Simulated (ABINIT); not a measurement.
## ScCd: density-of-states run (part 1 of 2)

The run: density-of-states run of ScCd (Pm-3m, 2 atoms in the cell). Method and program: Kohn-Sham DFT of a periodic cell, RPBE, DFT+U, JTH PAW PBE v2.0, no spin polarisation (ABINIT 10.8.3).

The structure derives from a Materials Project entry.

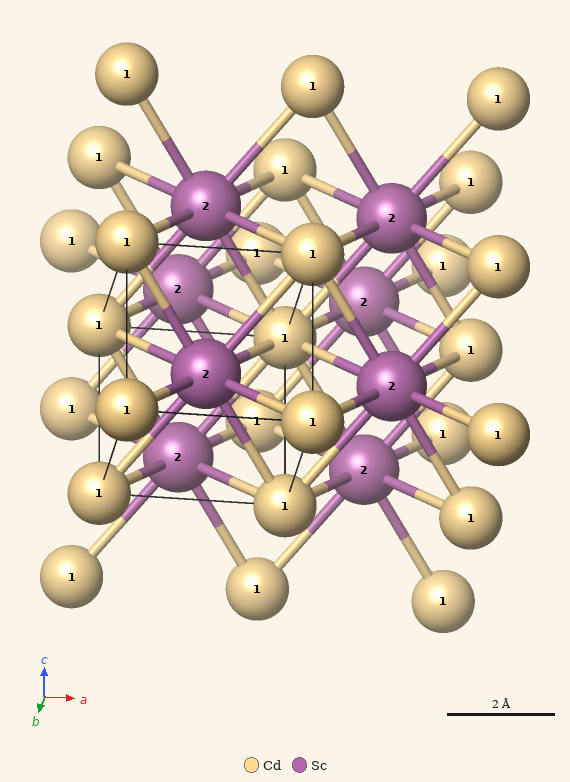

Fig. 1: The structure (ball-and-stick view of the cell of the calculation, repeated 2 × 2 × 2, seen at an oblique angle; atoms are numbered from 1 in the order of the input).

### The input
```
# Datasets: ground state, then fixed potential
ndtset 2

# Pseudopotentials
pp_dirpath "./"
pseudos "Cd.GGA_PBE-JTH.xml, Sc.GGA_PBE-JTH.xml"

# Structure
acell 6.6636573105 6.6636573105 6.6636573105
rprim
     1.0000000000     0.0000000000     0.0000000000
     0.0000000000     1.0000000000     0.0000000000
     0.0000000000     0.0000000000     1.0000000000
ntypat 2
znucl 48 21
natom 2
typat 1 2
xcart
     0.0000000000     0.0000000000     0.0000000000
     1.7631277950     1.7631277950     1.7631277950 Angstrom

# Plane-wave basis
ecut 17.0
pawecutdg 34.0

# Exchange and correlation
ixc 15

# Bands and occupations
occopt 3
tsmear 0.1 eV

# DFT+U
usepawu 1
lpawu -1 2
upawu 0.0 8.0 eV
jpawu 0.0 0.0 eV
dmatpuopt 1
usedmatpu 20
dmatpawu
    0.23176   0.02257   0.19280   0.14233   0.06503
    0.02257   0.00220   0.01878   0.01386   0.00633
    0.19280   0.01878   0.16039   0.11841   0.05410
    0.14233   0.01386   0.11841   0.08741   0.03994
    0.06503   0.00633   0.05410   0.03994   0.01825

# Spin
nsym 1

# SCF cycle
nstep 80
nnsclo 2

# Output
iomode 3
prtwf 0
prteig 0
prtebands 0
prtden1 1

# Dataset 1
kptopt1 2
ngkpt1 7 7 7
nshiftk1 1
shiftk1 0.0 0.0 0.0
nband1 16
tolvrs1 1.0e-7

# Dataset 2: density of states
iscf2 -3
getden2 1
nband2 18
nbdbuf2 2
tolwfr2 1.0e-10
kptopt2 2
ngkpt2 10 10 10
nshiftk2 1
shiftk2 0.0 0.0 0.0
prtdos2 2
dosdeltae2 0.02 eV
```

Machine: 1 thread of AMD EPYC (Zen 4), 64 GiB of memory available, shared host.

Launched with:
```bash
abinit run.abi > log 2>&1
```

### Log
```
.Version 10.8.3 of ABINIT
 DATASET    1 : space group P1 (#  1); Bravais aP (primitive triclinic)
================================================================================
 Values of the parameters that define the memory need for DATASET  1.
     intxc =       0    ionmov =       0      iscf =      17    lmnmax =      18
     lnmax =       6     mgfft =      27  mpssoang =       3    mqgrid =    3001
     natom =       2  nloc_mem =       2    nspden =       1   nspinor =       1
    nsppol =       1      nsym =       1    n1xccc =       1    ntypat =       2
    occopt =       3   xclevel =       2
       mpw =        1000          nfft =       19683          nkpt =         172
 PAW method is used; the additional fine FFT grid is defined by:
   mgfftf=        36    nfftf =     46656
================================================================================
================================================================================

 DATASET    2 : space group P1 (#  1); Bravais aP (primitive triclinic)
================================================================================
 Values of the parameters that define the memory need for DATASET  2.
     intxc =       0    ionmov =       0      iscf =      -3    lmnmax =      18
     lnmax =       6     mgfft =      27  mpssoang =       3    mqgrid =    3001
     natom =       2  nloc_mem =       2    nspden =       1   nspinor =       1
    nsppol =       1      nsym =       1    n1xccc =       1    ntypat =       2
    occopt =       3   xclevel =       2
       mpw =        1008          nfft =       19683          nkpt =         504
 PAW method is used; the additional fine FFT grid is defined by:
   mgfftf=        36    nfftf =     46656
================================================================================
================================================================================

--------------------------------------------------------------------------------
------------- Echo of variables that govern the present computation ------------
--------------------------------------------------------------------------------
 -outvars: echo values of preprocessed input variables --------
            acell      6.6636573105E+00  6.6636573105E+00  6.6636573105E+00 Bohr
              amu      1.12411000E+02  4.49559100E+01
         dmatpawu        0.23176    0.02257    0.19280    0.14233    0.06503
                         0.02257    0.00220    0.01878    0.01386    0.00633
                         0.19280    0.01878    0.16039    0.11841    0.05410
                         0.14233    0.01386    0.11841    0.08741    0.03994
                         0.06503    0.00633    0.05410    0.03994    0.01825
        dmatpuopt           1
        dosdeltae1     0.00000000E+00 Hartree
        dosdeltae2     7.34986444E-04 Hartree
             ecut      1.70000000E+01 Hartree
           getden1          0
           getden2          1
             iscf1         17
             iscf2         -3
                       outvar_i_n : Printing only first  50 k-points.
              ixc          15
           jdtset        1    2
                       outvar_i_n : Printing only first  50 k-points.
           kptopt           2
         kptrlatt1       7    0    0      0    7    0      0    0    7
         kptrlatt2      10    0    0      0   10    0      0    0   10
          kptrlen1     4.66456012E+01
          kptrlen2     6.66365731E+01
            lpawu          -1       2
            natom           2
            nband1         16
            nband2         18
           nbdbuf1          0
           nbdbuf2          2
           ndtset           2
            ngfft          27      27      27
          ngfftdg          36      36      36
             nkpt1        172
             nkpt2        504
           nnsclo           2
            nstep          80
             nsym           1
           ntypat           2
                       prtocc : prtvol=0, do not print more k-points.
                       prtocc : prtvol=0, do not print more k-points.
           occopt           3
        pawecutdg      3.40000000E+01 Hartree
         pawxcdev           0
           prtdos1          0
           prtdos2          2
        prtebands           0
           prteig           0
            prtwf           0
          spgroup           1
           tolvrs1     1.00000000E-07
           tolvrs2     0.00000000E+00
           tolwfr1     0.00000000E+00
           tolwfr2     1.00000000E-10
           tsmear      3.67493222E-03 Hartree
            typat      1  2
            upawu      0.00000000E+00  2.93994577E-01 Hartree
        usedmatpu          20
          usepawu           1
           useylm           1
                       outvars : Printing only first  50 k-points.
           xangst      0.0000000000E+00  0.0000000000E+00  0.0000000000E+00
                       1.7631277950E+00  1.7631277950E+00  1.7631277950E+00
            xcart      0.0000000000E+00  0.0000000000E+00  0.0000000000E+00
                       3.3318286575E+00  3.3318286575E+00  3.3318286575E+00
             xred      0.0000000000E+00  0.0000000000E+00  0.0000000000E+00
                       5.0000000034E-01  5.0000000034E-01  5.0000000034E-01
            znucl       48.00000   21.00000

================================================================================

 chkinp: Checking input parameters for consistency, jdtset=   1.

 chkinp: Checking input parameters for consistency, jdtset=   2.

================================================================================
== DATASET  1 ==================================================================

--- !DatasetInfo
iteration_state: {dtset: 1, }
dimensions: {natom: 2, nkpt: 172, mband: 16, nsppol: 1, nspinor: 1, nspden: 1, mpw: 1000, }
cutoff_energies: {ecut:  17.0, pawecutdg:  34.0, }
electrons: {nelect:   2.30000000E+01, charge:   0.00000000E+00, occopt:   3.00000000E+00, tsmear:   3.67493222E-03, }
meta: {optdriver: 0, ionmov: 0, optcell: 0, iscf: 17, paral_kgb: 0, }
...

 Exchange-correlation functional for the present dataset will be:
  GGA: RPBE functional - ixc=15
  Hammer, L. B. Hansen, and J. K. Norskov, PRB 59, 7413 (1999)

 Real(R)+Recip(G) space primitive vectors, cartesian coordinates (Bohr,Bohr^-1):
 R(1)=  6.6636573  0.0000000  0.0000000  G(1)=  0.1500677  0.0000000  0.0000000
 R(2)=  0.0000000  6.6636573  0.0000000  G(2)=  0.0000000  0.1500677  0.0000000
 R(3)=  0.0000000  0.0000000  6.6636573  G(3)=  0.0000000  0.0000000  0.1500677
 Unit cell volume ucvol=  2.9589523E+02 bohr^3
 Angles (23,13,12)=  9.00000000E+01  9.00000000E+01  9.00000000E+01 degrees

 Coarse grid specifications (used for wave-functions):

 getcut: wavevector=  0.0000  0.0000  0.0000  ngfft=  27  27  27
         ecut(hartree)=     17.000   => boxcut(ratio)=   2.10219

 Fine grid specifications (used for densities):

 getcut: wavevector=  0.0000  0.0000  0.0000  ngfft=  36  36  36
         ecut(hartree)=     34.000   => boxcut(ratio)=   2.05819

--- Pseudopotential description ------------------------------------------------
- pspini: atom type   1  psp file is ./Cd.GGA_PBE-JTH.xml
 Pseudopotential format is: paw10
 basis_size (lnmax)=  6 (lmn_size= 18), orbitals=   0   0   1   1   2   2
 Spheres core radius: rc_sph= 2.50233826
 Shapefunction is BESSEL type: shapef(r,l)=aa(1,l)*jl(q(1,l)*r)+aa(2,l)*jl(q(2,l)*r)
 Radius for shape functions =  2.31074885
 Compensation charge density is not taken into account in XC energy/potential

- pspini: atom type   2  psp file is ./Sc.GGA_PBE-JTH.xml
 Pseudopotential format is: paw10
 basis_size (lnmax)=  6 (lmn_size= 18), orbitals=   0   0   1   1   2   2
 Spheres core radius: rc_sph= 2.41050872
 Shapefunction is BESSEL type: shapef(r,l)=aa(1,l)*jl(q(1,l)*r)+aa(2,l)*jl(q(2,l)*r)
 Radius for shape functions =  2.10063212
 Compensation charge density is not taken into account in XC energy/potential

   9.54947089E+02                                ecore*ucvol(ha*bohr**3)
--------------------------------------------------------------------------------

 ******************************************
 DFT+U Method used: FLL
 ******************************************

================================================================================

--- !BeginCycle
iteration_state: {dtset: 1, }
solver: {iscf: 17, nstep: 80, nline: 4, wfoptalg: 10, }
tolerances: {tolvrs: 1.00E-07, }
...

     iter   Etot(hartree)      deltaE(h)  residm     nres2
 ETOT  1  -93.357771111155    -9.336E+01 2.060E+00 1.458E+01
 ETOT  2  -95.036663989758    -1.679E+00 1.104E+00 1.492E+03
 ETOT  3  -95.695440551399    -6.588E-01 1.211E+00 5.858E+03
 ETOT  4  -94.898104361295     7.973E-01 5.234E-01 6.006E+03
 ETOT  5  -94.802814152273     9.529E-02 1.219E-01 5.889E+03
 ETOT  6  -94.721485515902     8.133E-02 9.478E-02 5.758E+03
 ETOT  7  -94.479613263066     2.419E-01 2.752E-01 1.624E+02
 ETOT  8  -94.479780194750    -1.669E-04 1.027E-03 2.603E+02
 ETOT  9  -94.476153941319     3.626E-03 6.041E-04 5.363E+01
 ETOT 10  -94.474467504594     1.686E-03 1.706E-03 1.121E+01
[... 57 further cycles ...]
 ETOT 68  -94.440059019291     2.882E-05 2.911E-06 9.143E-03
 ETOT 69  -94.440046090490     1.293E-05 2.205E-06 3.613E-03
 ETOT 70  -94.440042662121     3.428E-06 2.252E-06 2.746E-03
 ETOT 71  -94.440040014187     2.648E-06 2.352E-06 2.231E-03
 ETOT 72  -94.440035716723     4.297E-06 2.458E-06 1.253E-03
 ETOT 73  -94.440032996423     2.720E-06 2.918E-06 6.722E-04
 ETOT 74  -94.440029608165     3.388E-06 1.981E-05 3.274E-05
 ETOT 75  -94.440029489992     1.182E-07 8.557E-06 1.134E-05
 ETOT 76  -94.440029428766     6.123E-08 7.523E-06 4.610E-07
 ETOT 77  -94.440029426461     2.305E-09 3.219E-06 5.421E-08

 At SCF step   77       nres2   =  5.42E-08 < tolvrs=  1.00E-07 =>converged.

 Cartesian components of stress tensor (hartree/bohr^3)
  sigma(1 1)= -2.16623077E-04  sigma(3 2)= -1.24551872E-10
  sigma(2 2)= -2.16622478E-04  sigma(3 1)= -2.33995667E-10
  sigma(3 3)= -2.16622572E-04  sigma(2 1)=  5.86144812E-10
```

Time and hardware: the ABINIT run behind this (2 atoms in its input) took 13 min on one thread of AMD EPYC 9R14 (Zen 4). The machine was shared with other jobs.
